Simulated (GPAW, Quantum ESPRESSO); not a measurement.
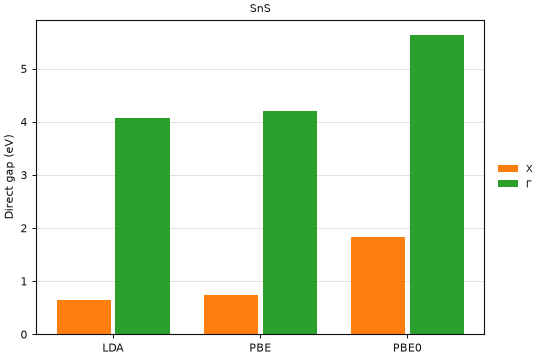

Direct gap at each named k point, by several methods on one cell of zincblende SnS, space group F-43m (No. 216), 2 atoms in the primitive cell; cubic a = 6.530 Å. All runs are without spin-orbit coupling and carry no moments. The smallest gap is indirect or lies off these points.

```csv
method,program,X (eV),Γ (eV)
LDA,GPAW,0.64,4.07
PBE,Quantum ESPRESSO,0.74,4.20
PBE0,Quantum ESPRESSO,1.83,5.64
```

> What does G0W0@PBE give? It was run as: PBE, GPAW PAW data sets (gpaw-data 1.2.1), 4×4×4 k mesh, 450 eV cutoff, Fermi-Dirac smearing of 0.001 eV (GPAW 26.7.0), G0W0 with response cutoff 150 eV, frequency model plasmon pole and response bands 290, extrapolated in the response cutoff.

It starts from PBE, whose row gives 0.74 eV at X in another program. G0W0@PBE gives 1.15 eV at X and 4.93 eV at Γ, which is +0.41 eV from PBE at X.

> How do the methods rank at X?

From low to high: LDA 0.64, PBE 0.74, G0W0@PBE 1.15, PBE0 1.83 eV. Too close to rank are LDA against PBE (different programs, potentials and cutoffs).

Settings. LDA: the program's PAW data sets (release 1.2.1) made for this functional, 6×6×6 k mesh, 450 eV cutoff, Fermi-Dirac smearing of 0.05 eV (GPAW 26.7.0). PBE: SG15 PBE 1.2, 6×6×6 k mesh, 952 eV cutoff, Fermi-Dirac smearing of 0.05 eV (Quantum ESPRESSO). PBE0: SG15 PBE 1.2, 6×6×6 k mesh, 952 eV cutoff, fixed occupations (Quantum ESPRESSO).

These are four of the 12 methods that were run on this cell. The runs come from different programs and meshes, which adds differences of its own. Spin-orbit coupling is left out, which matters for Sn. The usual form of SnS is layered orthorhombic. LDA, GGA and most meta-GGA functionals understate gaps. G0W0@PBE: the k mesh is coarse. G0W0@PBE: the quasiparticle gap is taken among the few k points that were corrected. G0W0@PBE: the long-wavelength limit can be off by a per cent or two. PBE0: the potentials were made for another functional. Over all k points computed the smallest gap is 0.20 eV in LDA, 0.32 eV in PBE, 0.51 eV in G0W0@PBE and 1.35 eV in PBE0.

Time and hardware: PBE single point in Quantum ESPRESSO, 7 s on 4 MPI ranks; PBE0 single point in Quantum ESPRESSO, 26 min on 4 MPI ranks. The hosts were shared, so the times are rough. The version of Quantum ESPRESSO was 7.5.
